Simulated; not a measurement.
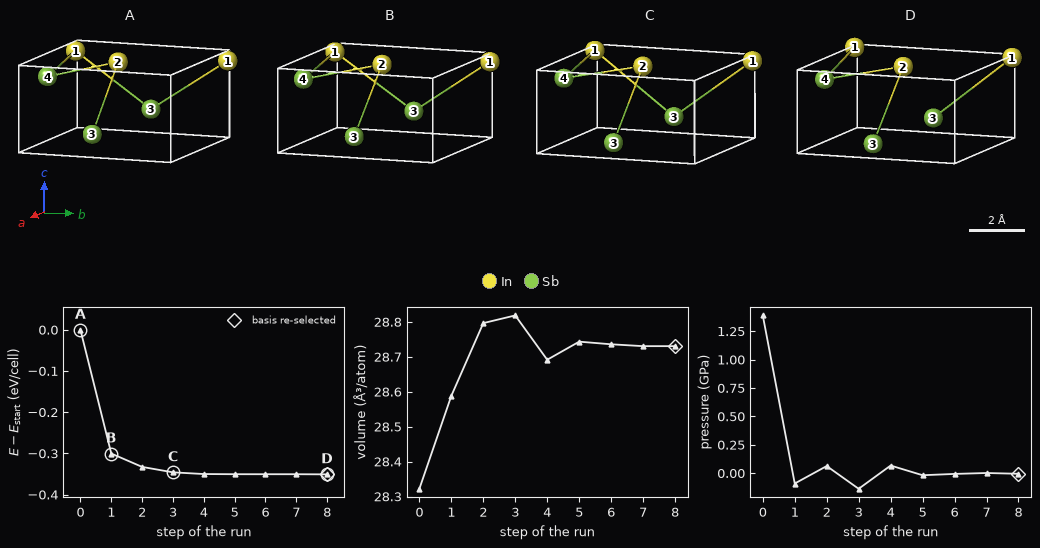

Frames of a relaxation of a crystal of InSb (set up in P1), marked on the history of the run. The picture is a ball-and-stick view of the cell of the calculation, seen slightly off an axis.

Case: cure: more steps.

Computed with an electronic-structure code, DFT PBE, scalar-relativistic, plane waves, PAW. Set-up: plane-wave cutoff 420 eV; k-point mesh 4 × 4 × 6; occupations gaussian; smearing width 0.1 eV; no spin polarisation; cell and atoms relaxed; force threshold 0.005 eV/Å; at most 100 steps.

> Describe the path.

Sb3 moves most relative to the cell: 0.28 Å roughly along [1 0 −3]. Largest moves by element: Sb 0.28 Å, In 0.26 Å. The drawn cell changes as follows: a 5.920 → 6.077 Å (+2.6 %), b 5.938 → 6.152 Å (+3.6 %), c 3.222 → 3.074 Å (−4.6 %); the volume changes by +1.4 %. Among the contacts that change: In1–Sb3 3.510 → 3.913 Å, In2–Sb4 2.796 → 3.146 Å, In1–Sb3 (another image) 3.656 → 3.911 Å, In2–Sb3 3.647 → 3.856 Å. Bond angles that change, for instance: Sb3–In1–Sb3 134.9° → 155.9°, In1–Sb3–In1 134.9° → 155.9°, In2–Sb3–In2 142.0° → 154.0°. The space group (tolerance 0.01 Å) goes from P1 (No. 1) to Pmmn (No. 59). After 7 accepted moves (8 points after the start) the energy has fallen by 0.351 eV per cell of the calculation. The largest force component goes from 1.2 to 0.0045 eV/Å. The pressure goes from 1.39 to 0.00 GPa. At 1 point the geometry stayed and the basis and grid were re-selected for the new cell (energy shift of 0.3 meV per cell of the calculation at most each time). Energy changes below include the shifts from bases selected anew. From step 0 to 1: Sb4 moves most (0.20 Å), volume +0.9 %, energy −0.300 eV per cell of the calculation. From step 1 to 3: Sb3 moves most (0.18 Å), volume +0.8 %, energy −45.6 meV per cell of the calculation. From step 3 to 8: In1 moves most (0.11 Å), volume −0.3 %, energy −4.9 meV per cell of the calculation.

```tsv
step	E − E(0), meV/atom	largest force component, eV/Å	pressure, GPa	volume, Å³/atom	note
0	0.00	1.2382	1.39	28.322	
1	-75.04	0.1596	-0.09	28.588	
2	-83.15	0.0580	0.06	28.797	
3	-86.45	0.0481	-0.14	28.819	
4	-87.48	0.0082	0.07	28.692	
5	-87.59	0.0018	-0.02	28.744	
6	-87.59	0.0023	-0.01	28.736	
7	-87.59	0.0045	0.00	28.731	
8	-87.67	0.0045	0.00	28.731	same geometry, new basis
```

Timing: the PBE cell relaxation behind this (4 atoms in its input) took 2.7 min (wall time) on one thread of Intel Xeon at 2.7 GHz, with a peak memory of 0.48 GiB. The command was `dft run input.yaml --threads 1 --pin off --max-ram 2560MiB --backend cpu --events-out ev --progress --plain --runs-dir out`. The host was shared with other jobs. The program was a development build.
